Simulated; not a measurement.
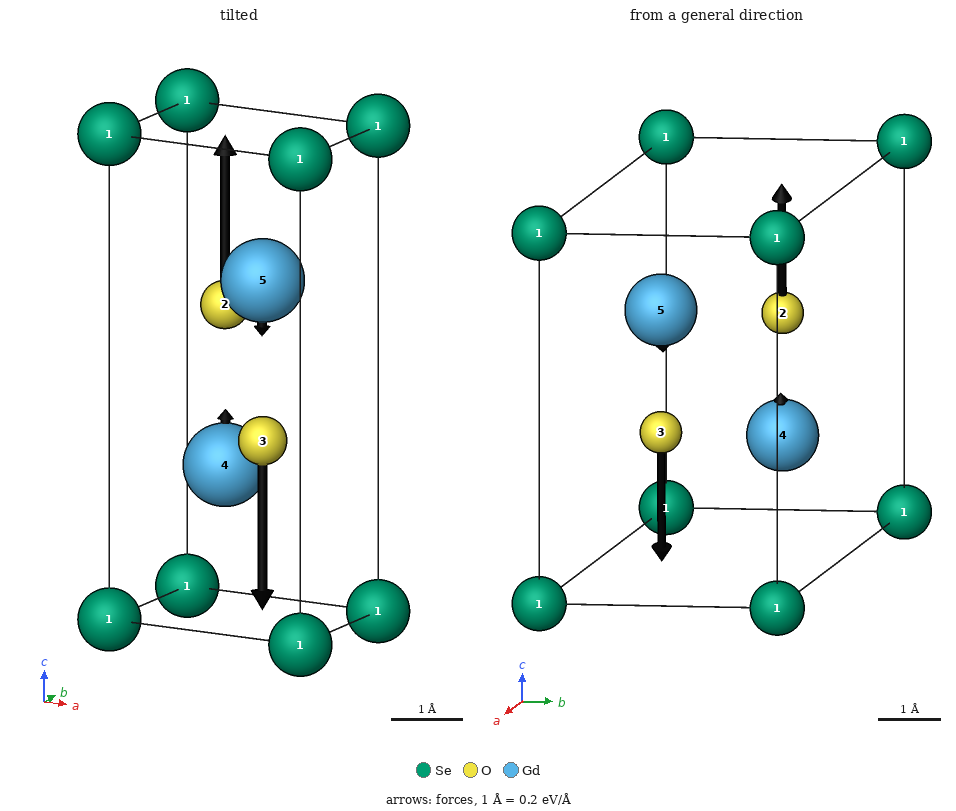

The crystal in a spheres-only representation, seen slightly off an axis and from a general direction. The lines enclose the simulation cell; boundary atoms appear with their images. The arrows are the computed forces on the atoms.

System: Gd$_{2}$SeO$_{2}$. Method used: DFT, PAW plane waves, r2SCAN+U. It ran with a kinetic-energy cutoff of 500 eV, a 7×7×4 grid in reciprocal space, Fermi-Dirac smearing of 0.042 eV, U_eff = 7.43 eV on Gd f, collinear spins.

### Judging by the arrows, is the geometry relaxed?

No. The atoms still feel forces of up to about 0.42 eV/Å, far above a usual threshold of 0.01 to 0.03 eV/Å.

### Find the atom with the largest force.

O2 and O3, about 0.42 eV/Å.

Provenance: a structure as deposited in the Crystallography Open Database, scaled to 102.4 % of the listed volume; not relaxed. An electronic-structure calculation with the program was run on it.

The run behind this (5 atoms in its input) took 2.2 min (wall time) on one thread (processor not recorded). The program was a development build.
